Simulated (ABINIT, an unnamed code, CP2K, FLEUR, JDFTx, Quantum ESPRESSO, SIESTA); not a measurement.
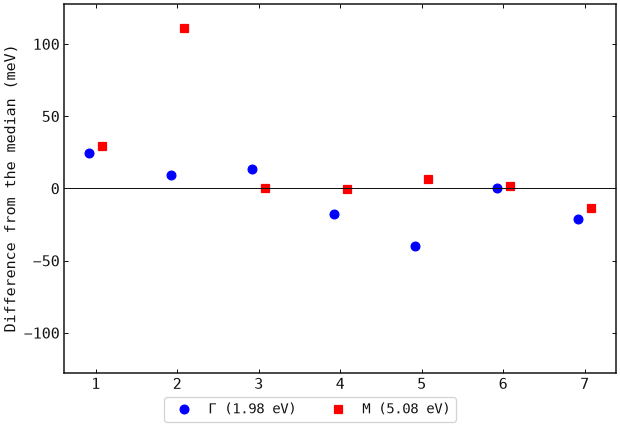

Lowest conduction level at each named k point, counted from the valence-band top at Γ, for wurtzite GaN, space group P6_3mc (No. 186), 4 atoms in the cell; a = 3.180 Å, c = 5.166 Å (hexagonal axes). Seven programs ran PBE (no spin polarisation, no spin-orbit coupling) on the same cell and 10×10×5 k mesh. The plot shows each result less the median of the plane-wave and all-electron runs, which the legend gives. The cell is at 7 GPa in the unnamed code.

Q: The programs are ABINIT, the unnamed code, CP2K, FLEUR, JDFTx, Quantum ESPRESSO and SIESTA. Which number lies farthest out, and which program is it likely to be?

A: Number 2, off by +111 meV at M; it is SIESTA (local basis). The numbers: 1 JDFTx; 2 SIESTA; 3 Quantum ESPRESSO; 4 the unnamed code; 5 CP2K; 6 FLEUR; 7 ABINIT.

The plane-wave and all-electron programs (unnamed code, FLEUR, Quantum ESPRESSO, ABINIT and JDFTx) agree within 47 meV at these points. CP2K departs by up to −40 meV (at Γ) and SIESTA departs by up to +111 meV (at M).

```csv
program,kind,valence electrons,Γ (eV),M (eV)
JDFTx,plane waves,36,2.006,5.109
SIESTA,local basis,36,1.991,5.191
Quantum ESPRESSO,plane waves,36,1.995,5.080
unnamed code,plane waves,36,1.964,5.079
CP2K,local basis,36,1.942,5.087
FLEUR,all-electron,–,1.982,5.082
ABINIT,plane waves,36,1.960,5.066
```

Settings. PseudoDojo-SR-PBE-0.5-standard, 1143 eV cutoff, Fermi-Dirac smearing of 0.05 eV (JDFTx 1.7.0 (patched build)). PseudoDojo 0.4 standard (PBE files), Fermi-Dirac smearing of 0.05 eV (SIESTA). SSSP 1.3 efficiency PBE, 952 eV cutoff, Fermi-Dirac smearing of 0.05 eV (Quantum ESPRESSO 7.5). Unnamed-code PAW, 420 eV cutoff, Fermi-Dirac smearing of 0.05 eV (unnamed code). POTENTIAL_UZH Ga GTH-PBE-q13, N GTH-PBE-q5; TZVP-MOLOPT-PBE-GTH basis, Fermi-Dirac smearing of 0.05 eV (CP2K 2026.2). all-electron, Fermi-Dirac smearing of 0.05 eV (FLEUR MaX-R8.1 (later development tree)). JTH PAW PBE v2.0, 707 eV cutoff, Fermi-Dirac smearing of 0.05 eV (ABINIT 10.8.3 (patched build)).

LDA, GGA and most meta-GGA functionals understate gaps. CP2K and SIESTA: the basis of atomic orbitals isn't converged, which shifts gaps and empty levels.

Wall time with 4 atoms in the input: PBE single point in the unnamed code, 4.5 s, on one thread. Time covers all that its run computed. The hosts were shared, so the times are rough. The unnamed code was a development build.
